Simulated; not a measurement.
The structure in question:

```
Si
1.0
     3.83191    0.00000    0.00000
    -1.91595    3.31853    0.00000
     0.00000    0.00000   25.31295
Si
8
Direct
  0.66667 0.33333 0.30086
  0.33333 0.66667 0.32691
  0.33333 0.66667 0.42239
  0.66667 0.33333 0.45327
  0.66667 0.33333 0.54673
  0.33333 0.66667 0.57761
  0.33333 0.66667 0.67309
  0.66667 0.33333 0.69914
```

**What does this file describe?**

The element is silicon. The cell holds eight atoms. Taking every contact within bonding distance, one finds Si 3 to 4 (mean 3.8). The contacts within bonding distance build Si layers parallel to (001).

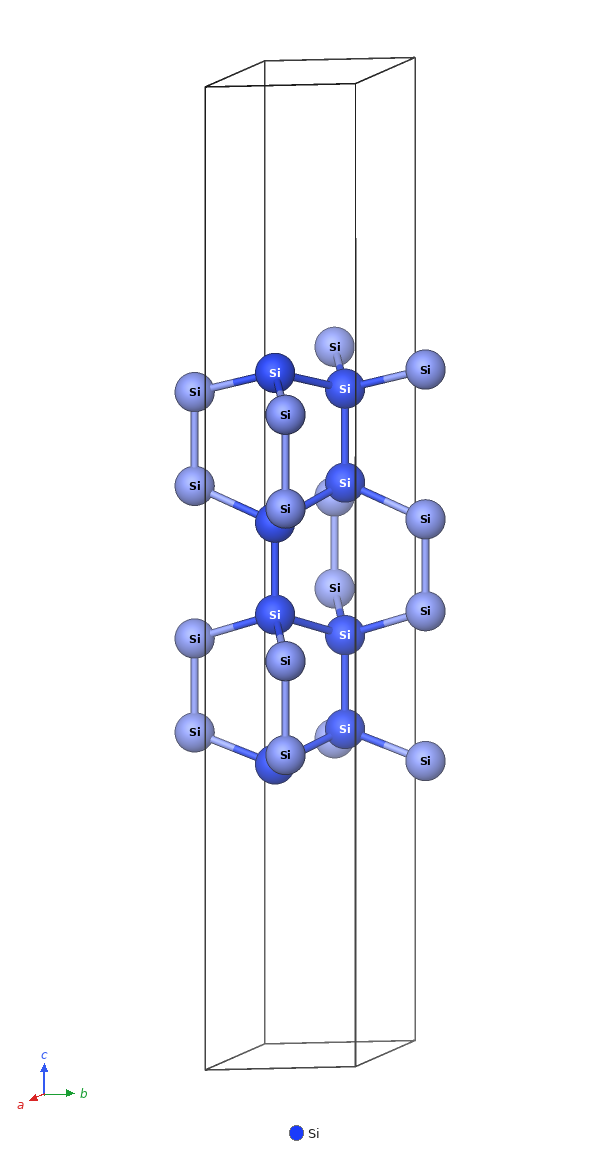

The image is a ball-and-stick drawing of a crystal, viewed slightly off an axis. The edges of the simulation cell are marked. Atoms outside the box are added where they are bonded to one inside, in fainter colours.

Provenance: a structure based on an entry of the Materials Project, from which, or from its relaxed cell, a slab was cut. The atoms were relaxed in a fixed cell with DFT r2SCAN, scalar-relativistic, plane waves, PAW.

Run time: the r2SCAN relaxation behind this (8 atoms in its input) needed 3.1 min of wall time on one thread of Intel Xeon at 2.5 GHz (Skylake/Cascade Lake), with a peak memory of 1.1 GiB. The host was shared, so the time is rough. The program was a development build.
